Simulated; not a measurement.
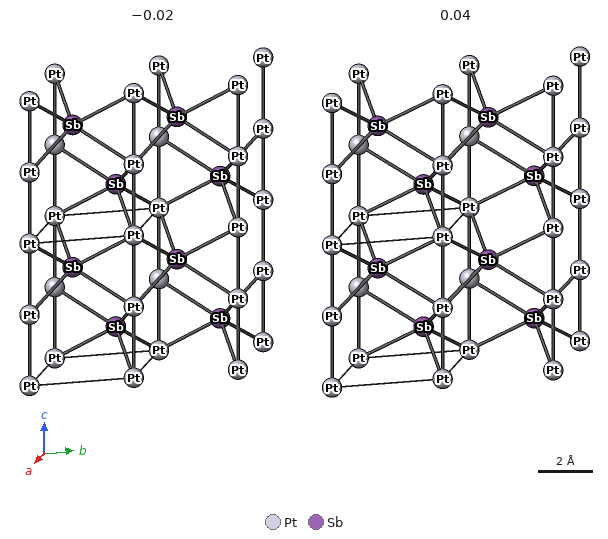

Solid SbPt (set up in P6_3/mmc), held at several strains, with the atoms relaxed (per unit of the tabulated number the cell is strained by 1.0 along [−1 3 0], 1.0 along [−3 −2 0]). The picture shows the first and the last member. Style: ball-and-stick. Shown: the cell of the calculation, repeated 1 × 2 × 2 with one cell outlined, slightly off an axis.

Computed with an electronic-structure code: PBEsol, built-in PAW. Set-up: plane-wave cutoff 420 eV; k-point mesh 6 × 6 × 4; occupations fermi-dirac; smearing width 0.05 eV; no spin polarisation; atoms relaxed in a fixed cell; force threshold 0.01 eV/Å.

| strain | energy (meV/atom) |
| --- | --- |
| −0.02 | 34.54 |
| −0.01 | ? |
| 0 | 0.00 |
| 0.01 | −3.65 |
| 0.02 | 0.55 |
| 0.04 | 29.07 |

Question: One row is withheld. What does the calculation give there?

Answer: A parabola through three neighbouring rows (−0.02, 0, 0.01) gives, with Lagrange weights, (0.3333)(34.54) + (1.0000)(0.00) + (−0.3333)(−3.65) = 12.73 meV/atom. The calculation gives 12.42 meV/atom. The estimate is 0.31 meV/atom too high. The lowest tabulated energy lies at 0.01, so the unstrained cell isn't a minimum along this strain at this level. From the first member to the last: Pt–Sb 2.703 → 2.827 Å.

The whole series:

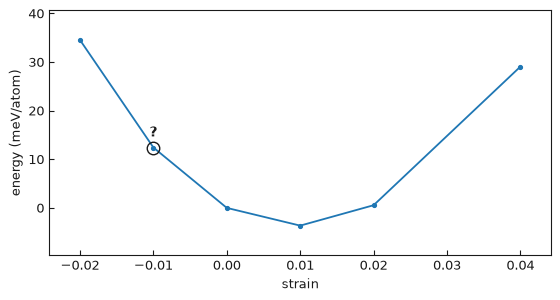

Whether another phase lies lower wasn't checked.

Run times: 6 timed runs behind this (PBEsol relaxation; inputs of 4 atoms) took 9.4 to 15 s of wall time each (median 13 s), on one thread of Intel Xeon at 2.3 GHz. Launch command: `dft run input.yaml --threads 1 --pin off --max-ram 3584MiB --backend cpu --events-out ev --progress --plain --runs-dir out`. The hosts were shared with other jobs. The program was a development build.
